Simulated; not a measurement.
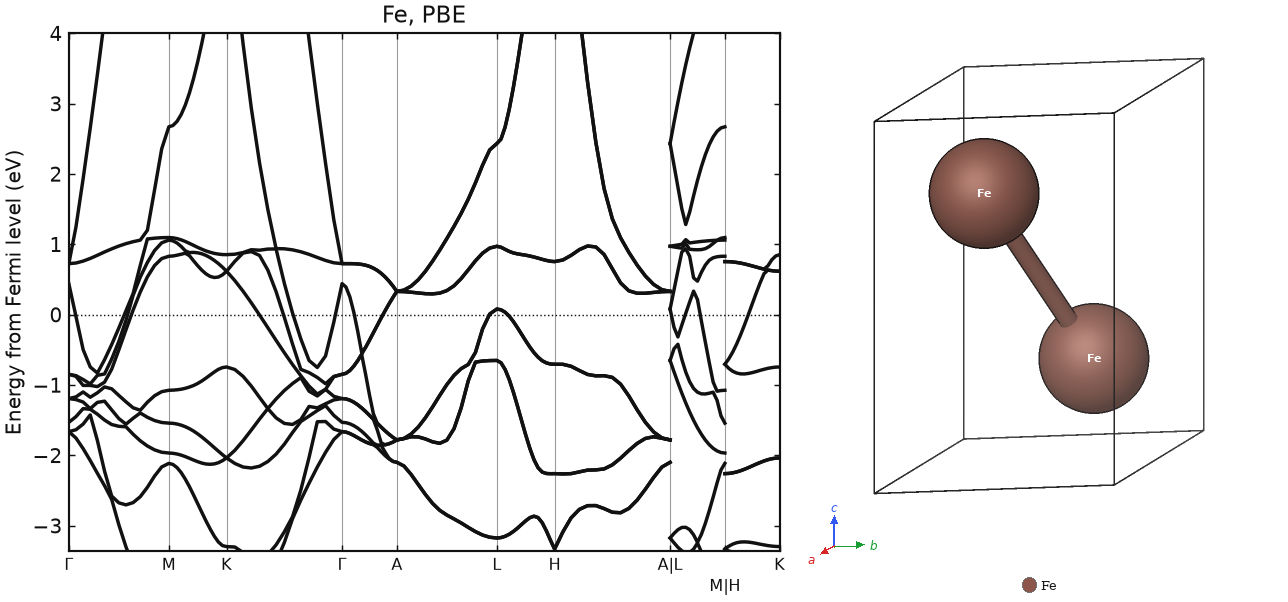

Band structure, beside the structure. Energies are counted from the Fermi level.

The material is Fe, space group P6_3/mmc (No. 194), 2 atoms in the cell.

Method: DFT PBE, scalar-relativistic, plane waves, PAW, no spin polarisation, 21×21×12 k mesh, 420 eV cutoff, Gaussian smearing of 0.1 eV.

Q: Metal, semiconductor or insulator?

A: A metal: 4 bands cross the Fermi level along this path.

Q: On which lines of the path do bands cross the Fermi level?

A: Bands cross the Fermi level on Γ–M, K–Γ, Γ–A, A–L, L–H, L–M and H–K, and not on M–K and H–A.

The run has no spin polarisation, so a magnetic state may lie lower.

The PBE single point behind this (2 atoms in its input) took 63 s on one thread of Arm Neoverse N1. The host was shared with other jobs. The program was a development build.
